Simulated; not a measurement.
TaAs$_{2}$: single-point calculation

TaAs$_{2}$ (C2/m, 6 atoms in the cell), computed with DFT PBE, scalar-relativistic, plane waves, PAW, no spin polarisation.

The structure derives from a Materials Project entry. Figures and captions count atoms from 1; the log counts them from 0 in places.

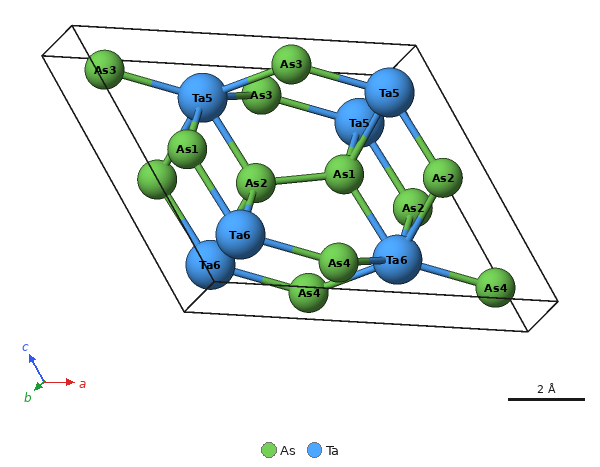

*The structure as given in the input (ball-and-stick view of the cell 2 times as large as that of the calculation, set on its symmetry axes, seen at an oblique angle; atoms are numbered from 1 in the order of the input). An atom can appear more than once, as a periodic image.*

Input
```yaml
crystal:
  lattice:
    - [4.6837499799, -1.7099527151, 0.0]
    - [4.6837499799, 1.7099527151, 0.0]
    - [-3.8745666132, 0.0, 6.7702723144]
  atoms:
    - { symbol: As, position: [0.13975319, 0.13975319, 0.52783753] }
    - { symbol: As, position: [0.86024681, 0.86024681, 0.47216247] }
    - { symbol: As, position: [0.5943456, 0.5943456, 0.89408287] }
    - { symbol: As, position: [0.4056544, 0.4056544, 0.10591713] }
    - { symbol: Ta, position: [0.84251006, 0.84251006, 0.80383671] }
    - { symbol: Ta, position: [0.15748994, 0.15748994, 0.19616329] }
basis:
  ecutwfc: 420
kpoints:
  mp_grid: { grid: [6, 6, 4] }
hamiltonian:
  xc: pbe
scf:
  occupations: { method: gaussian, width: 0.1 }
output:
  forces: true
  stress: true
  eigenvalues: true
```

Command:
```bash
dft run input.yaml --threads 8 --pin off --max-ram 15360MiB --backend cpu --events-out ev --progress --plain --runs-dir out
```

Log
```
Engine: dft, aarch64-unknown-linux-gnu
Pseudopotentials: kind: paw
Pseudopotential: As, paw, valence charge 15, recommended cutoff 420 eV (normal), As.paw
Pseudopotential: Ta, paw, valence charge 13, recommended cutoff 420 eV (normal), Ta.paw
Functional definition: PBE
  parameter kappa = 0.804
  parameter beta = 0.06672455060314922
  exchange = pbe_x(kappa = kappa, mu = beta*pi^2/3)
  correlation = pbe_c(beta = beta)
Crystal: 6 atoms, lattice volume = 108.446 Å³
Basis set: ecut = 420 eV, 2141 PW (Γ), exchange–correlation on 72×72×108 points (8 copies of the dense FFT grid, shifted against one another)
Bands: 52, of which v1, the nominal top of the filled ones, is band 43 counted from 1 (42 counted from 0)
Symmetry: 4 space group operations
Space group: C2/m (ITA 12), of the structure as read, at distance tolerance 4.8e-5 Å
k-points: 47 of 144
Non-local potential: As, projectors of the file, l = 0: 2, l = 1: 2, l = 2: 3, l = 3: 1
Non-local potential: Ta, projectors of the file, l = 0: 3, l = 1: 2, l = 2: 2, l = 3: 1
PAW form: soft (Blöchl's): semilocal exchange-correlation on the pseudo side does not see the compensation charge
PAW one-centre angular grid: As, 590 points (default); XC on 64 Gauss nodes
PAW one-centre angular grid: Ta, 590 points (default); XC on 64 Gauss nodes
Initial density: superposition of atomic densities (neutral atoms: chi_scale 0, normalization atom), corrected by the library's trained network
Initial wavefunctions: pseudopotential atomic-orbital guess
Functional: x = pbe(κ = 0.804, μ = 0.2195149727645171), c = pbe(β = 0.06672455060314922)
SCF iter   1: F=—  HF=-39291.863973 eV  |F-HF|=—  |Δ(HF+E_count)|=         —  Δρ=4.66e-3  dr2=1.83e-2  ethr=1.77e-3  ⟨swp⟩=5.7  Hψ=8827  notcnv=0
preconditioner: auto → Resta (q_TF=auto, 2.625 Å⁻¹)  ε∞=6.8  [insulator: Δε(μ)=0.105 eV  Ē_g=8.124 eV  σ=0.100 eV  W_gap=0.54  n_scr=30 (ndim 8)  ℏωp=19.5 eV  f_vac=0.000  D(μ)=0.60/eV (n_scr^D=2)  ε∞_Penn≈6.8]
SCF iter   2: F=—  HF=-39291.865795 eV  |F-HF|=—  |Δ(HF+E_count)|=   1.82e-3  Δρ=2.68e-3  dr2=5.78e-3  ethr=2.13e-5  ⟨swp⟩=1.1  Hψ=2823  notcnv=0
preconditioner: auto → Kerker (q_TF=auto, 2.625 Å⁻¹)  [metal: Δε(μ)=0.088 eV  Ē_g=8.122 eV  σ=0.100 eV  W_gap=0.47  n_scr=30 (ndim 8)  ℏωp=19.5 eV  f_vac=0.000  D(μ)=0.62/eV (n_scr^D=2)]
SCF iter   3: F=—  HF=-39291.867454 eV  |F-HF|=—  |Δ(HF+E_count)|=   1.66e-3  Δρ=3.66e-4  dr2=1.59e-4  ethr=6.72e-6  ⟨swp⟩=2.2  Hψ=3477  notcnv=0
SCF iter   4: F=—  HF=-39291.867315 eV  |F-HF|=—  |Δ(HF+E_count)|=   1.39e-4  Δρ=1.97e-4  dr2=4.07e-5  ethr=1.85e-7  ⟨swp⟩=2.0  Hψ=4223  notcnv=0
SCF iter   5: F=—  HF=-39291.867403 eV  |F-HF|=—  |Δ(HF+E_count)|=   8.80e-5  Δρ=4.50e-5  dr2=2.50e-6  ethr=4.74e-8  ⟨swp⟩=2.0  Hψ=3754  notcnv=0
SCF iter   6: F=—  HF=-39291.867403 eV  |F-HF|=—  |Δ(HF+E_count)|=   8.92e-8  Δρ=1.75e-5  dr2=4.86e-7  ethr=2.91e-9  ⟨swp⟩=2.0  Hψ=4225  notcnv=0
SCF iter   7: F=—  HF=-39291.867403 eV  |F-HF|=—  |Δ(HF+E_count)|=   1.51e-7  Δρ=8.63e-6  dr2=1.26e-7  ethr=1.16e-10  ⟨swp⟩=8.6  Hψ=10394  notcnv=0
SCF iter   8: F=-39291.867403 eV  HF=-39291.867403 eV  |F-HF|=5.46e-9  |Δ(HF+E_count)|=   1.23e-8  Δρ=2.82e-6  dr2=1.70e-8  ethr=1.16e-10  ⟨swp⟩=4.0  Hψ=8494  notcnv=0
SCF 1 converged in 8 iterations: F = -39291.867403 eV  dr2 = 1.70e-8
  greatest PAW one-centre occupation: 0.999 electrons in one spin orbital (limit 2), on the Ta atom at site 5 (counted from 0), in its partial waves of l = 0
```

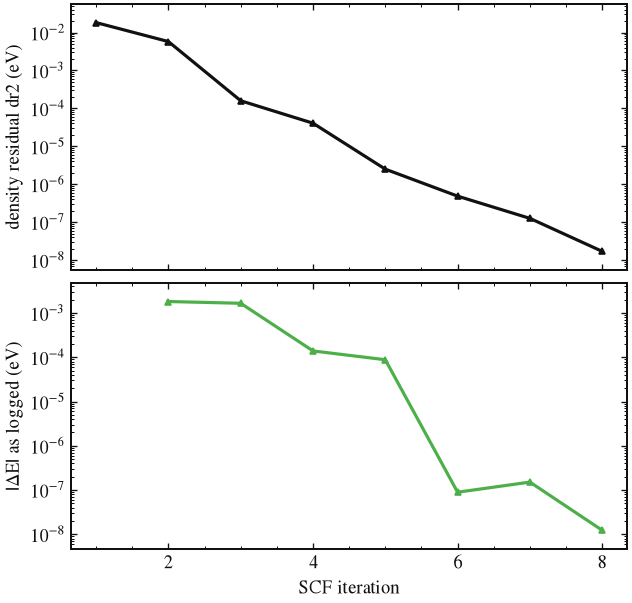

*Convergence of the self-consistent field: density residual dr2 and size of the energy change against the SCF iteration.*

The residual falls at every step.

```
SCF converged after 8 iterations
Free energy (F): -39291.867403 eV
Harris-Foulkes:  -39291.867403 eV  (|F-HF|=5.46e-9)
Internal energy: -39291.864191 eV  (E = F + TS)
E sigma→0 (E₀):  -39291.865797 eV
Entropy (-TS):   -0.003211 eV (-0.535 meV/atom)
Fermi energy:    15.006574 eV
--- Per-component energies (eV) ---
  E_band       = -971.661597
  E_kinetic    = 1149.693225
  E_local      = -7104.824249  (includes V_loc(G=0)·N_el)
  E_nonlocal   = -2651.879237
  E_hartree    = 3833.645586
  E_xc         = -757.216666
  E_vxc        = -730.071276  (∫ρ·V_xc dr)
  E_paw        = -24136.391410  (= ΣΔE_a)
  E_vpaw       = 698.132446  (= ΣTr[D̂ρ^β])
  E_aug_tail   = 0.000352  (compensation charges beyond the density's cutoff)
  E_ewald      = -9624.891792
  E_smearing   = -0.003211  (= −TS)
  E_closure    = 0.000000  (closes the sum)
  Σ components = -39291.867403   (vs F -39291.867403, Δ=0.00e0)
--- Forces (eV/Å), atoms counted from 1 ---
  atom   1  As     0.09640517    -0.00000000    -0.03767107
  atom   2  As    -0.09640517     0.00000000     0.03767107
  atom   3  As     0.14062745    -0.00000000    -0.13643971
  atom   4  As    -0.14062745     0.00000000     0.13643971
  atom   5  Ta    -0.01313246    -0.00000000     0.01906464
  atom   6  Ta     0.01313246     0.00000000    -0.01906464
  max |Σ_I F_I| component: 3.47e-18 eV/Å
--- Stress (GPa, compression-positive) ---
        2.925409      -0.000000       0.087595
       -0.000000       1.188271      -0.000000
        0.087595      -0.000000       2.250619
  P = ⅓ Tr σ = 2.1214 GPa (21.214 kbar)
--- Band table (eV; the first three rows and the last of 47) ---
  k-point 0: bands = ["-53.0495", "-53.0363", "-20.6914", "-20.6293", "-20.6211", "-20.6176", "-20.5809", "-20.5503", "-20.5397", "-20.5365", "-20.5280", "-20.5102", "-20.4262", "-20.4050", "-20.4022", "-20.3994", "-20.3953", "-20.3798", "-20.3768", "-20.3748", "-20.3653", "-20.3602", "-19.6827", "-19.5779", "-19.5720", "-19.5168", "-19.4978", "-19.3966", "0.8774", "2.8789", "4.6868", "6.2708", "8.7988", "9.3160", "10.1643", "12.1269", "12.8870", "12.9973", "13.0784", "13.1378", "13.8826", "14.0570", "14.6103", "15.9437", "16.2811", "16.7868", "17.8914", "18.2621", "18.7558", "18.8553", "19.8666", "19.8802"]
  k-point 1: bands = ["-53.0495", "-53.0364", "-20.6913", "-20.6293", "-20.6212", "-20.6189", "-20.5809", "-20.5503", "-20.5398", "-20.5368", "-20.5280", "-20.5099", "-20.4255", "-20.4051", "-20.4021", "-20.3994", "-20.3955", "-20.3803", "-20.3764", "-20.3748", "-20.3653", "-20.3605", "-19.6716", "-19.5857", "-19.5668", "-19.5194", "-19.4953", "-19.4040", "1.0633", "2.4375", "4.8948", "6.2993", "8.9486", "9.7042", "10.0952", "12.0660", "12.2964", "12.7600", "13.2164", "13.2435", "14.0692", "14.0798", "14.1311", "16.0084", "16.5195", "16.6126", "17.7888", "18.1270", "18.8523", "18.9347", "19.8399", "20.0134"]
  k-point 2: bands = ["-53.0494", "-53.0364", "-20.6911", "-20.6293", "-20.6212", "-20.6201", "-20.5808", "-20.5504", "-20.5398", "-20.5371", "-20.5281", "-20.5095", "-20.4248", "-20.4053", "-20.4020", "-20.3993", "-20.3958", "-20.3808", "-20.3760", "-20.3748", "-20.3653", "-20.3608", "-19.6588", "-19.5924", "-19.5639", "-19.5216", "-19.4933", "-19.4119", "1.4301", "1.8742", "5.0361", "6.3187", "9.3492", "9.7315", "10.5313", "11.0078", "12.7751", "12.8265", "12.8938", "13.1024", "13.5559", "14.2257", "14.6837", "15.0417", "17.1596", "17.3040", "17.3301", "17.9867", "18.4320", "18.9692", "19.6205", "20.1992"]
  k-point 46: bands = ["-53.0494", "-53.0363", "-20.6997", "-20.6627", "-20.5985", "-20.5875", "-20.5766", "-20.5686", "-20.5431", "-20.5321", "-20.5195", "-20.5143", "-20.4113", "-20.4104", "-20.4075", "-20.3960", "-20.3927", "-20.3899", "-20.3805", "-20.3738", "-20.3646", "-20.3510", "-19.6788", "-19.6071", "-19.5566", "-19.5251", "-19.4998", "-19.3977", "2.4986", "2.6517", "3.8951", "4.1119", "8.6370", "9.1480", "12.4921", "12.9309", "12.9329", "12.9705", "13.2338", "13.9356", "14.1733", "14.3389", "15.0994", "15.6208", "16.1298", "16.4051", "17.0444", "17.8695", "18.1426", "18.5103", "18.8744", "19.4392"]
```

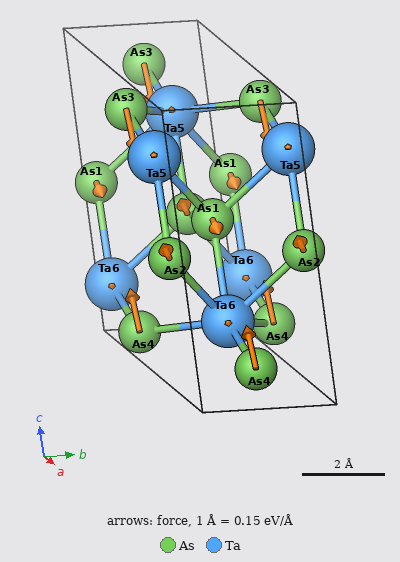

*Forces on the atoms as orange arrows (ball-and-stick view of the cell 2 times as large as that of the calculation, set on its symmetry axes, seen slightly off an axis; atoms are numbered from 1 in the order of the input).*

The largest act on As3, As4 (0.20 eV/Å); As1, As2 (0.10 eV/Å). The geometry is not a stationary point of this energy.

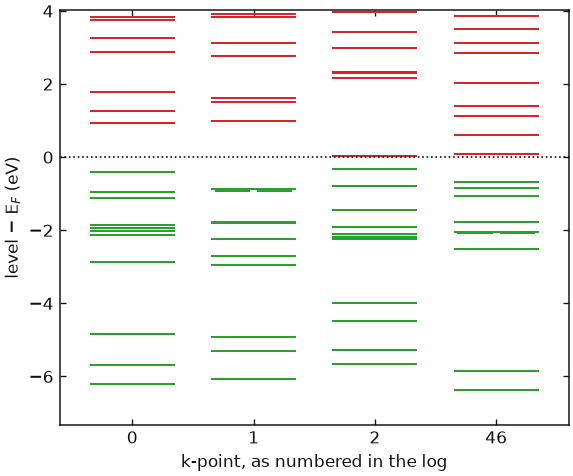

*Kohn–Sham levels near the Fermi level (dotted) at the few k-points that the log prints; levels within 0.02 eV of each other stand side by side.*

The system is metallic on the full mesh.

Key numbers

```tsv
quantity	value
outcome	converged
space group (tolerance 0.01 Å)	C2/m (12)
electrons treated	86
free energy	−39291.8674 eV
Fermi energy	15.007 eV
gap on the k-point mesh	none (metallic)
pressure	2.12 GPa
largest force (length of the vector)	0.196 eV/Å
hardware	8 threads of Arm Neoverse V1, 24 GiB of memory available, shared host
wall time	3.2 s (CPU time 20 s)
peak memory	0.7 GiB
```

Notes

Spin–orbit coupling is left out, which matters for Ta.
